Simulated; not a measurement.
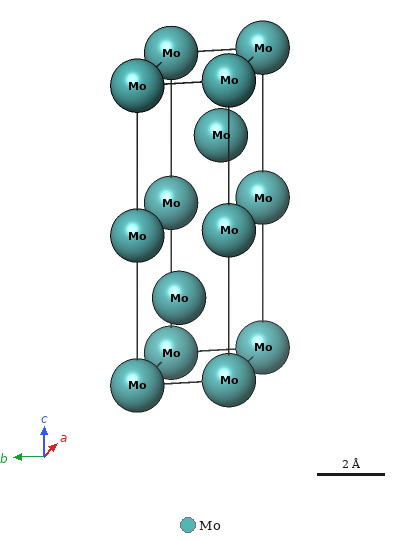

Figure 1. The structure (spheres-only view of the cell of the calculation, seen at an oblique angle).

# Single-point calculation of Mo (charge −6)

System: Mo (4 atoms in the cell, total charge −6).
Method: DFT, PBE, plane waves, PAW, no spin polarisation.

The structure was made by swapping elements on the sites of another compound; it need not be a known phase. Some settings of this run were made unusual or wrong on purpose.

### Input
```yaml
crystal:
  lattice:
    - [2.7686679382, 0.0, 0.0]
    - [-1.3843339691, 2.3977367692, 0.0]
    - [0.0, 0.0, 9.6880120074]
  atoms:
    - { symbol: Mo, position: [0.0, 0.0, 0.0] }
    - { symbol: Mo, position: [0.3333333333, 0.6666666667, 0.25] }
    - { symbol: Mo, position: [0.0, 0.0, 0.5] }
    - { symbol: Mo, position: [0.6666666667, 0.3333333333, 0.75] }
basis:
  ecutwfc: 420
kpoints:
  mp_grid: { grid: [18, 18, 6] }
hamiltonian:
  xc: pbe
scf:
  occupations: { method: gaussian, width: 0.1 }
  max_iter: 100
output:
  forces: true
  eigenvalues: true
  stress: true
total_charge: -6
```

Hardware: 1 thread of Arm Neoverse V1, 24 GiB of memory available, shared host.

Command:
```bash
dft run input.yaml --threads 1 --pin off --max-ram 2560MiB --backend cpu --events-out ev --progress --plain --runs-dir out
```

### Output
```
Engine: dft, aarch64-unknown-linux-gnu
Pseudopotentials: kind: paw
Pseudopotential: Mo, paw, valence charge 14, recommended cutoff 420 eV (normal), Mo.paw
Functional definition: PBE
  parameter kappa = 0.804
  parameter beta = 0.06672455060314922
  exchange = pbe_x(kappa = kappa, mu = beta*pi^2/3)
  correlation = pbe_c(beta = beta)
Crystal: 4 atoms, lattice volume = 64.314 Å³
Basis set: ecut = 420 eV, 1281 PW (Γ), exchange–correlation on 40×40×144 points (8 copies of the dense FFT grid, shifted against one another)
Bands: 38, of which v1, the nominal top of the filled ones, is band 31 counted from 1 (30 counted from 0)
Symmetry: 24 space group operations
Space group: P63/mmc (ITA 194), of the structure as read, at distance tolerance 4.0e-5 Å
k-points: 148 of 1944
Non-local potential: Mo, projectors of the file, l = 0: 3, l = 1: 2, l = 2: 2, l = 3: 1
PAW form: soft (Blöchl's): semilocal exchange-correlation on the pseudo side does not see the compensation charge
PAW one-centre angular grid: Mo, 590 points (default); XC on 64 Gauss nodes
Initial density: superposition of atomic densities (neutral atoms scaled as one to the charged cell's electrons: chi_scale 0, normalization atom), corrected by the library's trained network
Initial wavefunctions: pseudopotential atomic-orbital guess
Functional: x = pbe(κ = 0.804, μ = 0.2195149727645171), c = pbe(β = 0.06672455060314922)
SCF iter   1: F=—  HF=-19711.605084 eV  |F-HF|=—  |Δ(HF+E_count)|=         —  Δρ=2.32e-1  dr2=3.36e1  ethr=1.77e-3  ⟨swp⟩=6.6  Hψ=23551  notcnv=0
preconditioner: auto → Kerker (q_TF=auto, 2.712 Å⁻¹)  [metal: Δε(μ)=0.006 eV  Ē_g=6.805 eV  σ=0.100 eV  W_gap=0.03  n_scr=26 (ndim 8)  ℏωp=25.4 eV  f_vac=0.000  D(μ)=3.95/eV (n_scr^D=52)]
SCF iter   2: F=—  HF=-19700.484334 eV  |F-HF|=—  |Δ(HF+E_count)|=    1.11e1  Δρ=1.05e-1  dr2=7.16e0  ethr=1.77e-3  ⟨swp⟩=3.0  Hψ=12863  notcnv=0  defer=262
SCF iter   3: F=—  HF=-19698.042723 eV  |F-HF|=—  |Δ(HF+E_count)|=    2.44e0  Δρ=8.32e-3  dr2=2.36e-2  ethr=1.77e-3  ⟨swp⟩=3.1  Hψ=11548  notcnv=0  defer=261
SCF iter   4: F=—  HF=-19698.086172 eV  |F-HF|=—  |Δ(HF+E_count)|=   4.34e-2  Δρ=2.14e-3  dr2=3.04e-3  ethr=3.80e-5  ⟨swp⟩=2.1  Hψ=11529  notcnv=0  defer=242
SCF iter   5: F=—  HF=-19698.085065 eV  |F-HF|=—  |Δ(HF+E_count)|=   1.11e-3  Δρ=3.07e-4  dr2=5.13e-5  ethr=4.91e-6  ⟨swp⟩=2.8  Hψ=10117  notcnv=0  defer=242
SCF iter   6: F=—  HF=-19698.085046 eV  |F-HF|=—  |Δ(HF+E_count)|=   1.87e-5  Δρ=7.53e-5  dr2=3.35e-6  ethr=8.28e-8  ⟨swp⟩=2.5  Hψ=10097  notcnv=0  defer=242
SCF iter   7: F=-19698.085045 eV  HF=-19698.085045 eV  |F-HF|=2.71e-8  |Δ(HF+E_count)|=   8.88e-7  Δρ=1.07e-5  dr2=6.15e-8  ethr=1.61e-10  ⟨swp⟩=7.6  Hψ=25695  notcnv=0
SCF 1 converged in 7 iterations: F = -19698.085045 eV  dr2 = 6.15e-8
  greatest PAW one-centre occupation: 0.999 electrons in one spin orbital (limit 2), on the Mo atom at site 2 (counted from 0), in its partial waves of l = 0
```

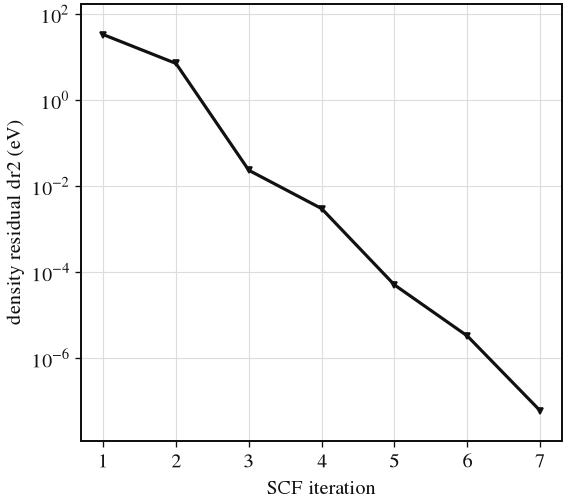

Figure 2. Convergence of the self-consistent field: density residual dr2 against the SCF iteration. The residual falls at every step.

```
SCF converged after 7 iterations
Free energy (F): -19698.085045 eV
Harris-Foulkes:  -19698.085045 eV  (|F-HF|=2.71e-8)
Internal energy: -19698.062785 eV  (E = F + TS)
E sigma→0 (E₀):  -19698.073915 eV
Entropy (-TS):   -0.022260 eV (-5.565 meV/atom)
Fermi energy:    21.490423 eV
--- Per-component energies (eV) ---
  E_band       = -106.681013
  E_kinetic    = 1929.110373
  E_local      = -3270.740360  (includes V_loc(G=0)·N_el)
  E_nonlocal   = 617.077521
  E_hartree    = 1120.004409
  E_xc         = -807.895036
  E_vxc        = -1013.348835  (∫ρ·V_xc dr)
  E_paw        = -12830.841492  (= ΣΔE_a)
  E_vpaw       = -608.781477  (= ΣTr[D̂ρ^β])
  E_aug_tail   = 0.000175  (compensation charges beyond the density's cutoff)
  E_ewald      = -6454.778376
  E_smearing   = -0.022260  (= −TS)
  E_closure    = 0.000000  (closes the sum)
  E_deformation_potential = -167.982723  (in the stress; not in F)
  Σ components = -19698.085045   (vs F -19698.085045, Δ=0.00e0)
--- Forces (eV/Å), atoms counted from 1 ---
  atom   1  Mo     0.00000000     0.00000000     0.00000000
  atom   2  Mo    -0.00000000    -0.00000000     0.00000000
  atom   3  Mo     0.00000000     0.00000000     0.00000000
  atom   4  Mo    -0.00000000     0.00000000     0.00000000
  max |Σ_I F_I| component: 1.85e-17 eV/Å
--- Stress (GPa, compression-positive) ---
      -45.680187       0.000000       0.000000
        0.000000     -45.680187       0.000000
        0.000000       0.000000     -82.169212
  P = ⅓ Tr σ = -57.8432 GPa (-578.432 kbar)
--- Band table (eV; the first three rows and the last of 148) ---
  k-point 0: bands = ["-39.8596", "-39.7681", "-39.7661", "-39.6729", "-14.5433", "-13.9506", "-13.9414", "-13.3078", "-13.2090", "-13.2090", "-13.1476", "-13.1476", "-13.1448", "-13.1448", "-13.0828", "-13.0828", "12.3503", "14.2182", "14.2262", "14.9769", "17.9965", "18.0156", "18.5403", "19.3407", "19.3407", "19.4743", "19.4743", "19.7705", "19.7705", "19.9377", "19.9377", "19.9489", "21.8771", "21.8771", "22.6122", "22.6122", "23.1271", "23.1271"]
  k-point 1: bands = ["-39.8564", "-39.7912", "-39.7428", "-39.6761", "-14.5235", "-14.1042", "-13.7850", "-13.3303", "-13.2068", "-13.2068", "-13.1626", "-13.1626", "-13.1298", "-13.1298", "-13.0849", "-13.0849", "12.4174", "13.7801", "14.5846", "14.9775", "18.0126", "18.1576", "18.5046", "19.3569", "19.3569", "19.4825", "19.4825", "19.7568", "19.7568", "19.8093", "19.9119", "19.9119", "21.9228", "21.9228", "22.5411", "22.5411", "23.2167", "23.2167"]
  k-point 2: bands = ["-39.8473", "-39.8135", "-39.7202", "-39.6856", "-14.4654", "-14.2493", "-13.6325", "-13.3960", "-13.2006", "-13.2006", "-13.1777", "-13.1777", "-13.1146", "-13.1146", "-13.0913", "-13.0913", "12.6141", "13.3285", "14.8190", "14.9714", "18.1186", "18.4053", "18.4903", "19.4009", "19.4009", "19.4390", "19.4880", "19.4880", "19.7425", "19.7425", "19.8472", "19.8472", "22.0453", "22.0453", "22.3884", "22.3884", "23.4159", "23.4159"]
  k-point 147: bands = ["-39.5293", "-39.5293", "-39.5270", "-39.5270", "-14.2539", "-14.2539", "-14.1886", "-14.1886", "-14.0876", "-14.0876", "-14.0220", "-14.0220", "-13.5839", "-13.5839", "-13.5813", "-13.5813", "16.1405", "16.1405", "17.0135", "17.0135", "17.2943", "17.2943", "17.3686", "17.3686", "18.6530", "18.6530", "18.6609", "18.6609", "20.4710", "20.4710", "21.3652", "21.3652", "23.5099", "23.5099", "23.8665", "23.8665", "28.4524", "28.4524"]
```

### Outcome

- outcome: converged
- space group (tolerance 0.01 Å): P6₃/mmc (194)
- electrons treated: 62
- free energy: −19698.0850 eV
- Fermi energy: 21.490 eV
- gap on the k-point mesh: none (metallic)
- pressure: −57.84 GPa
- largest force (length of the vector): under 0.001 eV/Å
- wall time: 21 s
- peak memory: 0.48 GiB

A setting was made wrong on purpose: a charge that the system can't hold (`total_charge`). So large a charge makes the cell unphysical, and its energy depends on the uniform background. The program still converged; that alone doesn't make its numbers results for the intended system.
